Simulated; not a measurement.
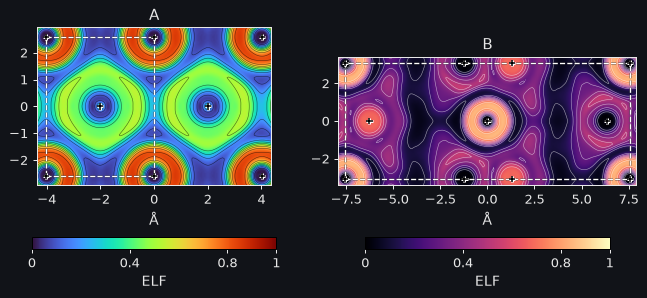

The ELF of 2 systems, each on a plane through atoms (crosses mark nuclei in the plane).

These are results of DFT r2SCAN, scalar-relativistic, plane waves, PAW, not measurements.

System 1: LaBi, the (011) plane of the conventional cell. Space group P4/mmm; a generated structure, not necessarily the stable one; computed pressure about 17 GPa in this cell.

```xyz
2
Lattice="4.0200 0.0000 0.0000 0.0000 4.0200 0.0000 0.0000 0.0000 3.2821" Properties=species:S:1:pos:R:3 pbc="T T T"
La    0.0000    0.0000    0.0000
Bi    2.0100    2.0100    1.6411
```

System 2: LaGePt, the (110) plane of the conventional cell. Space group I4₁md; a structure from a database of computed crystals, not necessarily the ambient phase; changed on purpose from its base cell (volume × 1.03, shape and atoms relaxed); computed pressure about −3 GPa in this cell.

```
La Ge Pt
1.0
     4.34053    0.00000    0.00000
     0.00000    4.34053    0.00000
     0.00000    0.00000   15.12600
La Ge Pt
4 4 4
Direct
  0.50000 0.00000 0.24949
  0.00000 0.50000 0.74949
  0.00000 0.00000 0.49949
  0.50000 0.50000 0.99949
  0.00000 0.50000 0.16893
  0.50000 0.00000 0.66893
  0.50000 0.50000 0.41893
  0.00000 0.00000 0.91893
  0.00000 0.50000 0.33558
  0.50000 0.00000 0.83558
  0.00000 0.00000 0.08558
  0.50000 0.50000 0.58558
```

Question: Which map belongs to which system?

Answer: Panel A is system 1, LaBi: the plane holds La and Bi. La–Bi (3.28 Å): the ELF peaks at about 0.50 in the valence shell of Bi, 1.3 Å from its nucleus, and drops to about 0.15 between the two atoms; no shared electron pair shows on this line. Panel B is system 2, LaGePt: the plane holds La, Ge and Pt. Ge–Pt (2.52 Å): the ELF is about 0.40 at the midpoint: no localised pair shows between them.

Wall-clock times: r2SCAN cell relaxation (2 atoms), 33 s on 2 threads of Intel Xeon 6975P-C (Granite Rapids); r2SCAN fixed-volume relaxation (6 atoms), 5.3 min on 4 threads of AMD EPYC 7R43 (Zen 3). Launch command of the longer: `dft run input.yaml --threads 4 --pin off --max-ram 10240MiB --backend cpu --events-out ev --progress --plain --runs-dir out`. Each time covers all that its run computed. The hosts were shared, and the program was a development build.
